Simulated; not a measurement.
Consider TaTe5Pt.

Input file:

```
crystal:
  lattice:
    - [1.8521858582, -6.5264888892, 0.0]
    - [1.8521858582, 6.5264888892, 0.0]
    - [0.0, 0.0, 15.5757056091]
  atoms:
    - { symbol: Ta, position: [0.5141751299, 0.4858248701, 0.75] }
    - { symbol: Ta, position: [0.4858248701, 0.5141751299, 0.25] }
    - { symbol: Te, position: [0.1773335689, 0.8226664311, 0.75] }
    - { symbol: Te, position: [0.8226664311, 0.1773335689, 0.25] }
    - { symbol: Te, position: [0.3853812325, 0.6146187675, 0.0814164503] }
    - { symbol: Te, position: [0.6146187675, 0.3853812325, 0.9185835497] }
    - { symbol: Te, position: [0.8981440099, 0.1018559901, 0.8513275978] }
    - { symbol: Te, position: [0.1018559901, 0.8981440099, 0.1486724022] }
    - { symbol: Te, position: [0.1018559901, 0.8981440099, 0.3513275978] }
    - { symbol: Te, position: [0.8981440099, 0.1018559901, 0.6486724022] }
    - { symbol: Te, position: [0.3853812325, 0.6146187675, 0.4185835497] }
    - { symbol: Te, position: [0.6146187675, 0.3853812325, 0.5814164503] }
    - { symbol: Pt, position: [0.0, 0.0, 0.0] }
    - { symbol: Pt, position: [0.0, 0.0, 0.5] }
basis:
  ecutwfc: 420
kpoints:
  mp_grid: { grid: [10, 10, 4] }
  band_path:
    path:
      - [[0.0, 0.0, 0.0], [-0.5, 0.5, 0.0], [-0.27013492, 0.72986508, 0.0]]
      - [[0.27013492, 0.27013492, 0.0], [0.0, 0.0, 0.0], [0.0, 0.0, 0.5], [0.27013492, 0.27013492, 0.5]]
      - [[-0.27013492, 0.72986508, 0.5], [-0.5, 0.5, 0.5], [-0.5, 0.5, 0.0]]
      - [[0.0, 0.0, 0.0], [0.0, 0.5, 0.0], [0.0, 0.5, 0.5], [0.0, 0.0, 0.5], [-0.5, 0.5, 0.5]]
    npoints: 10
hamiltonian:
  xc: pbe
  dispersion: d3bj
scf:
  occupations: { method: gaussian, width: 0.1 }
output:
  forces: true
  stress: true
  eigenvalues: true
  populations: true
  dos: { projected: true, de: 0.02 }
  bader: false
  write_density: true
  write_potential: true
  elf: true
  volumetric_format: npy
magnetization:
  noncollinear: true
  spin_orbit: true
```

Command:

```sh
dft run input.yaml --threads 8 --pin off --max-ram 22528MiB --backend cpu --events-out ev --progress --plain --runs-dir out
```

Below, planes, directions and counts refer to the conventional cell (a = 3.70 Å, b = 13.05 Å, c = 15.58 Å, α = 90.00°, β = 90.00°, γ = 90.00°).

Space group Cmcm; a cell that goes back to a database of computed crystals (as listed there, or changed since), not necessarily the ambient phase.

Computed with an electronic-structure code, DFT PBE+D3(BJ), spin-orbit coupling, plane waves, PAW.

Question: What can the converged valence pseudo-density and electron localisation function tell about the bonding?

Answer: Te–Pt (2.67 Å): ρ at the midpoint is about 0.49 e/Å³; the ELF is about 0.50 at the midpoint.
Te–Te (3.16 Å): ρ is about 0.22 e/Å³ halfway; the ELF is about 0.25 at the midpoint; no localised pair shows between them.
Ta–Te (2.93 Å): ρ is about 0.35 e/Å³ halfway; the ELF peaks at about 0.75 between the atoms.

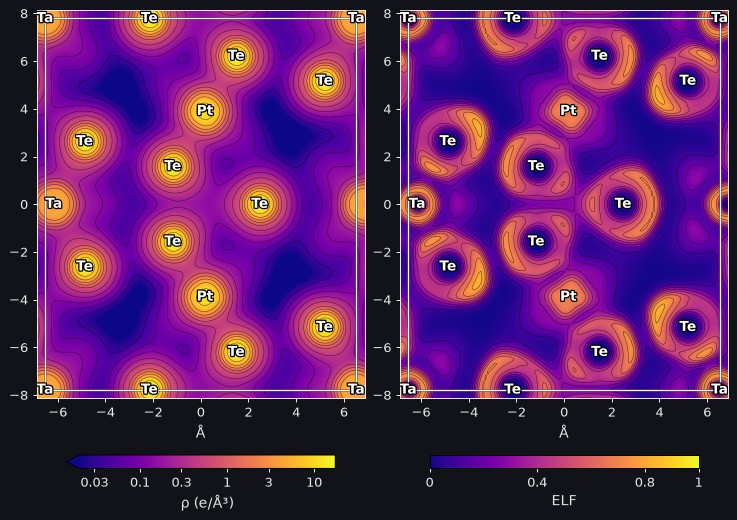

Computed valence pseudo-density and electron localisation function on the (100) plane of the conventional cell, in this order. 

Core electrons are frozen (PAW), and the valence fields are smoothed inside the atomic spheres.

Run time: the PBE+D3(BJ) single point with spin-orbit coupling behind this (14 atoms in its input) took 34 min on 8 threads of Arm Neoverse V1, with a peak memory of 17 GiB. The host was shared, so the time is rough. The program was a development build.
